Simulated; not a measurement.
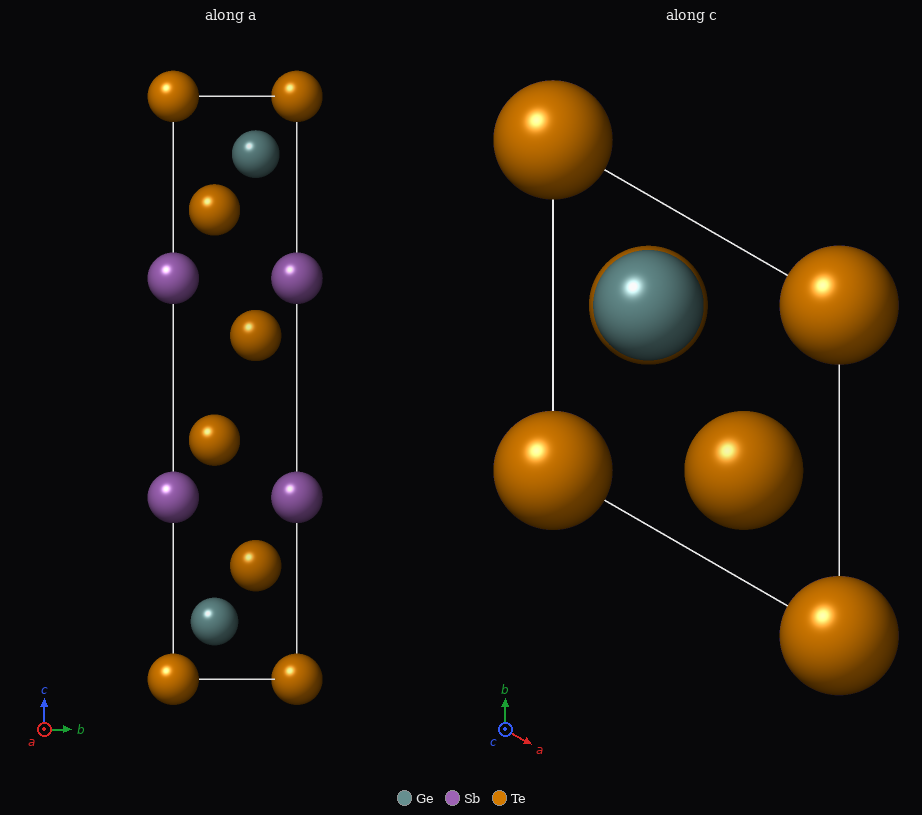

Crystal structure, spheres-only style, seen along the a axis and along the c axis. The parallelepiped is the conventional unit cell.

Ge2Sb2Te5, space group P-3m1 (No. 164), a = 4.24 Å, b = 4.24 Å, c = 17.32 Å, α = 90.00°, β = 90.00°, γ = 120.00°.

All computed values are from the program, DFT, r2SCAN, plane waves, PAW. Settings: a basis cut at 500 eV, Brillouin-zone sampling on a 12×12×2 mesh, no spin polarisation.

What is the electronic character?

Answer. A semiconductor at this level, with a gap of 0.39 eV, direct.

What is the computed pressure?

Answer. The computed pressure is 0.9 GPa (compressed: it would expand).

Origin of the cell: a structure listed in the Materials Project. Earlier steps of the study may have refined or changed the cell and positions. The program was used for an electronic-structure calculation on it.

Time and hardware: the r2SCAN single point behind this (9 atoms in its input) took 40 s (wall time) on 2 threads of AMD EPYC 7R13 (Zen 3), with a peak memory of 1.6 GiB. The host was shared with other jobs. The program was a development build.
